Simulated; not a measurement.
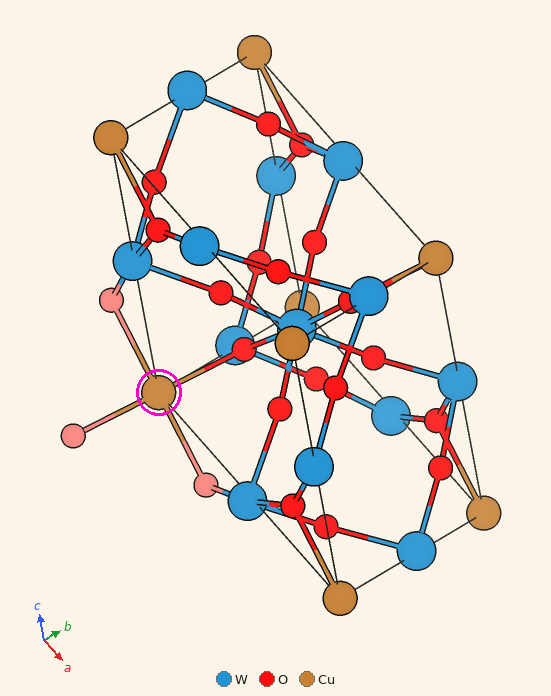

Ball-and-stick drawing of the structure, looking slightly off an axis. The simulation cell is drawn as a box. The neighbours of the ringed atom that lie outside the box are added in fainter colours.

The composition is CuW4O12.

### Which atoms are bonded to W?

Six O in a distorted octahedral arrangement.

### Identify the circled atom and its coordination.

It is the only copper atom in the cell, bonded to four O in a square planar arrangement.

### Is the bonded network molecular, chain-like, layered or three-dimensional?

The bonds build a three-dimensional framework.

Origin of the cell: a structure listed in the Materials Project, repeated into a supercell with a point defect put in. Later steps of the study changed the cell or its atoms. The atoms were relaxed in a fixed cell with DFT PBE, scalar-relativistic, plane waves, PAW.

A run of the PBE relaxation behind this (17 atoms in its input) took 8.7 min on 4 threads of Intel Xeon Platinum 8259CL (Skylake/Cascade Lake), with a peak memory of 1.2 GiB. The host was shared, and the program was a development build.
